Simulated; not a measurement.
Input

```
crystal:
  lattice:
    - [3.0099985031, -1.788662059, 0.1836766108]
    - [3.0099985031, 1.788662059, 0.1836766108]
    - [-1.1950650095, 0.0, 6.681698148]
  atoms:
    - { symbol: F, position: [0.9211024913, 0.5858463638, 0.0939992909] }
    - { symbol: F, position: [0.4141536362, 0.0788975087, 0.4060007091] }
    - { symbol: F, position: [0.0788975087, 0.4141536362, 0.9060007091] }
    - { symbol: F, position: [0.5858463638, 0.9211024913, 0.5939992909] }
basis:
  ecutwfc: 420
kpoints:
  mp_grid: { grid: [8, 8, 4] }
hamiltonian:
  xc: pbesol
scf:
  occupations: { method: gaussian, width: 0.02 }
output:
  forces: true
  stress: true
  eigenvalues: true
  write_density: true
  write_potential: true
  elf: true
  volumetric_format: npy
relax:
  adjacent_minimum: "off"
  f_tol: 0.005
  max_steps: 80
  cell: { stress_tol: 0.05 }
```

Run with:

```sh
dft run input.yaml --threads 1 --pin off --max-ram 2560MiB --backend cpu --events-out ev --progress --plain --runs-dir out
```

Below, planes, directions and counts refer to the conventional cell (a = 6.03 Å, b = 3.58 Å, c = 6.79 Å, α = 90.00°, β = 96.65°, γ = 90.00°).

Space group C2/c.

Theory: DFT PBEsol, scalar-relativistic, plane waves, PAW.

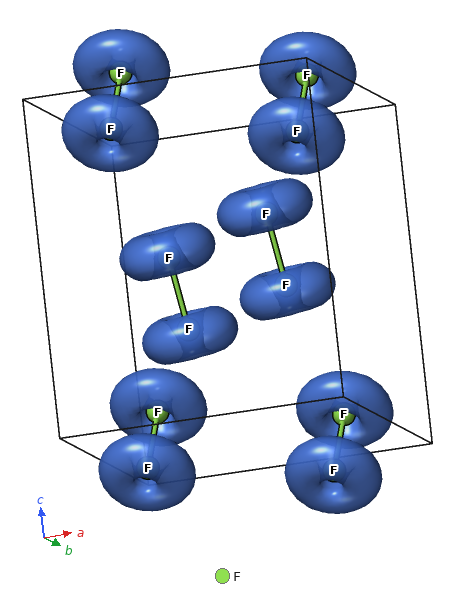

F. Isosurface of the ELF at 0.75 (blue), seen at an oblique angle. Core shells and regions of very low density are left out. Sticks mark near contacts.

What do the ELF domains correspond to?

Answer. The surface consists of eight regions wrapped around F (the valence shell of each), counted in one cell of 8 atoms. Regions shared between cells count once.

Values along some short contacts:
F–F (1.40 Å): the ELF peaks at about 0.60 between the atoms.

Metal or insulator at this level of theory?

Answer. It is gapped, with a Kohn–Sham gap of 3.2 eV on the k-point mesh (the band edges may lie off the mesh, which would make the gap smaller).

Run time: a run of the PBEsol cell relaxation behind this (4 atoms in its input) took 8.9 s of wall time on one thread of Arm Neoverse V2, with a peak memory of 0.36 GiB. The host was shared, and the program was a development build.
